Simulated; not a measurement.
## Two runs on WSi2

System: WSi2 (I4/mmm, 3 atoms in the cell).
Method of run A: DFT PBEsol, scalar-relativistic, plane waves, PAW, no spin polarisation.

The structure derives from an entry of the Crystallography Open Database. Text and figures count atoms from 1; the logs count them from 0 in places.

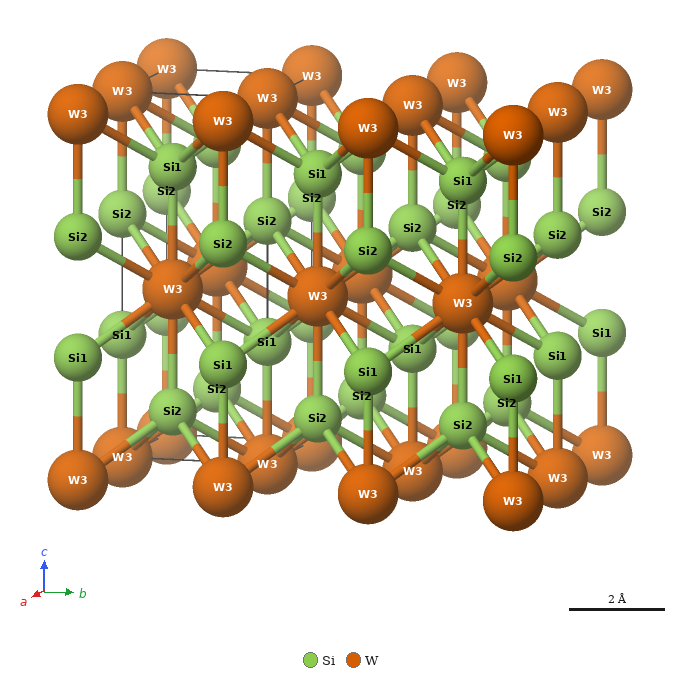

Fig. 1: The input geometry (ball-and-stick view of the cell 2 times as large as that of the calculation, set on its symmetry axes, repeated 2 × 3 × 1, seen slightly off an axis; atoms are numbered from 1 in the order of the input). An atom can appear more than once, as a periodic image.

The input, run A:
```yaml
crystal:
  lattice:
    - [-1.601249782, 1.601249782, 3.9078662611]
    - [1.601249782, -1.601249782, 3.9078662611]
    - [1.601249782, 1.601249782, -3.9078662611]
  atoms:
    - { symbol: Si, position: [0.3344989448, 0.3344989448, 0.0] }
    - { symbol: Si, position: [0.6655010552, 0.6655010552, 0.0] }
    - { symbol: W, position: [0.0, 0.0, 0.0] }
basis:
  ecutwfc: 420
kpoints:
  mp_grid: { grid: [24, 24, 24] }
hamiltonian:
  xc: pbesol
scf:
  occupations: { method: gaussian, width: 0.15 }
output:
  forces: true
  stress: true
  eigenvalues: true
  write_density: true
  write_potential: true
  elf: true
  volumetric_format: npy
```

Launched with:
```bash
dft run input.yaml --threads 1 --pin off --max-ram 2560MiB --backend cpu --events-out ev --progress --plain --runs-dir out
```

Hardware: 1 thread of Arm Neoverse V1, 24 GiB of memory available, shared host.

Output, shortened to warnings, some set-up lines, iterations and results (run A):
```
Basis set: ecut = 420 eV, 769 PW (Γ), exchange–correlation on 64×64×64 points (8 copies of the dense FFT grid, shifted against one another)
Symmetry: 16 space group operations
k-points: 1063 of 13824
Initial density: superposition of atomic densities (neutral atoms: chi_scale 0, normalization atom), corrected by the library's trained network
[...]
SCF iter   1: F=—  HF=-11500.898675 eV  |F-HF|=—  |Δ(HF+E_count)|=         —  Δρ=4.45e-3  dr2=6.40e-3  ethr=1.77e-3  ⟨swp⟩=5.0  Hψ=91132  notcnv=0
SCF iter   2: F=—  HF=-11500.897738 eV  |F-HF|=—  |Δ(HF+E_count)|=   9.37e-4  Δρ=2.31e-3  dr2=1.08e-3  ethr=2.91e-5  ⟨swp⟩=1.0  Hψ=24459  notcnv=0
SCF iter   3: F=—  HF=-11500.897658 eV  |F-HF|=—  |Δ(HF+E_count)|=   7.95e-5  Δρ=5.99e-4  dr2=8.50e-5  ethr=4.92e-6  ⟨swp⟩=2.0  Hψ=22181  notcnv=0
SCF iter   4: F=—  HF=-11500.897642 eV  |F-HF|=—  |Δ(HF+E_count)|=   1.64e-5  Δρ=6.26e-5  dr2=1.43e-6  ethr=3.86e-7  ⟨swp⟩=2.6  Hψ=23696  notcnv=0
SCF iter   5: F=-11500.897642 eV  HF=-11500.897642 eV  |F-HF|=9.74e-9  |Δ(HF+E_count)|=   3.30e-7  Δρ=9.11e-6  dr2=2.91e-8  ethr=6.48e-9  ⟨swp⟩=2.3  Hψ=22793  notcnv=0
SCF iter   6: F=-11500.897642 eV  HF=-11500.897642 eV  |F-HF|=6.86e-10  |Δ(HF+E_count)|=   3.68e-9  Δρ=1.49e-6  dr2=1.13e-9  ethr=1.32e-10  ⟨swp⟩=5.7  Hψ=87955  notcnv=0
SCF 1 converged in 6 iterations: F = -11500.897642 eV  dr2 = 1.13e-9
SCF converged after 6 iterations
Free energy (F): -11500.897642 eV
Harris-Foulkes:  -11500.897642 eV  (|F-HF|=6.86e-10)
Internal energy: -11500.894873 eV  (E = F + TS)
E sigma→0 (E₀):  -11500.896257 eV
Entropy (-TS):   -0.002769 eV (-0.923 meV/atom)
Fermi energy:    16.806303 eV
--- Per-component energies (eV) ---
  E_band       = -78.926627
  E_kinetic    = 542.441031
  E_local      = -944.150694  (includes V_loc(G=0)·N_el)
  E_nonlocal   = 53.594286
  E_hartree    = 370.664624
  E_xc         = -379.879684
  E_vxc        = -339.291714  (∫ρ·V_xc dr)
  E_paw        = -9434.335015  (= ΣΔE_a)
  E_vpaw       = -132.849675  (= ΣTr[D̂ρ^β])
  E_aug_tail   = -0.000065  (compensation charges beyond the density's cutoff)
  E_ewald      = -1709.514271
  E_core_change = 0.284913  (= ΣΔE_core)
  E_smearing   = -0.002769  (= −TS)
  E_closure    = 0.000000  (closes the sum)
  Σ components = -11500.897642   (vs F -11500.897642, Δ=0.00e0)
--- Forces (eV/Å), atoms counted from 1 ---
  atom   1  Si     0.00000000     0.00000000    -0.00046413
  atom   2  Si     0.00000000     0.00000000     0.00046413
  atom   3  W      0.00000000     0.00000000    -0.00000000
  max |Σ_I F_I| component: 5.55e-17 eV/Å
--- Stress (GPa, compression-positive) ---
       -0.001813       0.000000      -0.000000
        0.000000      -0.001813       0.000000
        0.000000      -0.000000       0.029845
  P = ⅓ Tr σ = 0.0087 GPa (0.087 kbar)
```

The input of run B differs as follows (lines with − go, lines with + come):
```diff
-  mp_grid: { grid: [24, 24, 24] }
+  mp_grid: { grid: [20, 20, 20] }
```

What does this change do to the results?

The free energy of run B is 0.01 meV per atom lower, which measures how much it depends on this numerical setting. The number of SCF iterations is the same. The irreducible k-points go from 1063 to 641. On the same kind of shared host run B took about 0.61 times as long.

Output, shortened to warnings, some set-up lines, iterations and results (run B):
```
Basis set: ecut = 420 eV, 769 PW (Γ), exchange–correlation on 64×64×64 points (8 copies of the dense FFT grid, shifted against one another)
Symmetry: 16 space group operations
k-points: 641 of 8000
Initial density: superposition of atomic densities (neutral atoms: chi_scale 0, normalization atom), corrected by the library's trained network
[...]
SCF iter   1: F=—  HF=-11500.898713 eV  |F-HF|=—  |Δ(HF+E_count)|=         —  Δρ=4.44e-3  dr2=6.44e-3  ethr=1.77e-3  ⟨swp⟩=5.0  Hψ=54953  notcnv=0
SCF iter   2: F=—  HF=-11500.897769 eV  |F-HF|=—  |Δ(HF+E_count)|=   9.44e-4  Δρ=2.30e-3  dr2=1.07e-3  ethr=2.93e-5  ⟨swp⟩=1.0  Hψ=14744  notcnv=0
SCF iter   3: F=—  HF=-11500.897694 eV  |F-HF|=—  |Δ(HF+E_count)|=   7.46e-5  Δρ=6.04e-4  dr2=8.51e-5  ethr=4.87e-6  ⟨swp⟩=1.9  Hψ=13336  notcnv=0
SCF iter   4: F=—  HF=-11500.897678 eV  |F-HF|=—  |Δ(HF+E_count)|=   1.62e-5  Δρ=6.20e-5  dr2=1.40e-6  ethr=3.87e-7  ⟨swp⟩=2.6  Hψ=14281  notcnv=0
SCF iter   5: F=-11500.897678 eV  HF=-11500.897678 eV  |F-HF|=9.38e-9  |Δ(HF+E_count)|=   3.24e-7  Δρ=9.03e-6  dr2=2.84e-8  ethr=6.38e-9  ⟨swp⟩=2.3  Hψ=13720  notcnv=0
SCF iter   6: F=-11500.897678 eV  HF=-11500.897678 eV  |F-HF|=7.37e-10  |Δ(HF+E_count)|=   3.55e-9  Δρ=1.51e-6  dr2=1.17e-9  ethr=1.29e-10  ⟨swp⟩=5.7  Hψ=52956  notcnv=0
SCF 1 converged in 6 iterations: F = -11500.897678 eV  dr2 = 1.17e-9
SCF converged after 6 iterations
Free energy (F): -11500.897678 eV
Harris-Foulkes:  -11500.897678 eV  (|F-HF|=7.37e-10)
Internal energy: -11500.895043 eV  (E = F + TS)
E sigma→0 (E₀):  -11500.896360 eV
Entropy (-TS):   -0.002635 eV (-0.878 meV/atom)
Fermi energy:    16.796289 eV
--- Per-component energies (eV) ---
  E_band       = -78.921777
  E_kinetic    = 542.442392
  E_local      = -944.156973  (includes V_loc(G=0)·N_el)
  E_nonlocal   = 53.594236
  E_hartree    = 370.669798
  E_xc         = -379.879944
  E_vxc        = -339.292064  (∫ρ·V_xc dr)
  E_paw        = -9434.335131  (= ΣΔE_a)
  E_vpaw       = -132.849885  (= ΣTr[D̂ρ^β])
  E_aug_tail   = -0.000065  (compensation charges beyond the density's cutoff)
  E_ewald      = -1709.514271
  E_core_change = 0.284913  (= ΣΔE_core)
  E_smearing   = -0.002635  (= −TS)
  E_closure    = 0.000000  (closes the sum)
  Σ components = -11500.897678   (vs F -11500.897678, Δ=0.00e0)
--- Forces (eV/Å), atoms counted from 1 ---
  atom   1  Si    -0.00000000     0.00000000     0.00325986
  atom   2  Si    -0.00000000    -0.00000000    -0.00325986
  atom   3  W      0.00000000    -0.00000000    -0.00000000
  max |Σ_I F_I| component: 4.16e-17 eV/Å
--- Stress (GPa, compression-positive) ---
        0.009042       0.000000       0.000000
        0.000000       0.009042       0.000000
        0.000000       0.000000       0.005417
  P = ⅓ Tr σ = 0.0078 GPa (0.078 kbar)
```

The two runs side by side:

| quantity | run A | run B |
| --- | --- | --- |
| outcome | converged | converged |
| free energy per atom (eV) | −3833.6325 | −3833.6326 |
| energy per atom, smearing taken to zero (eV) | −3833.6321 | −3833.6321 |
| gap on the mesh (eV) | 0.00 | 0.00 |
| pressure (GPa) | 0.01 | 0.01 |
| largest force (eV/Å) | 0.000 | 0.003 |
| SCF iterations | 6 | 6 |
| irreducible k-points | 1063 | 641 |
| plane waves at Γ | 769 | 769 |
| wall time (shared host) | 51 s | 31 s |

For both runs: Spin–orbit coupling is left out, which matters for W.
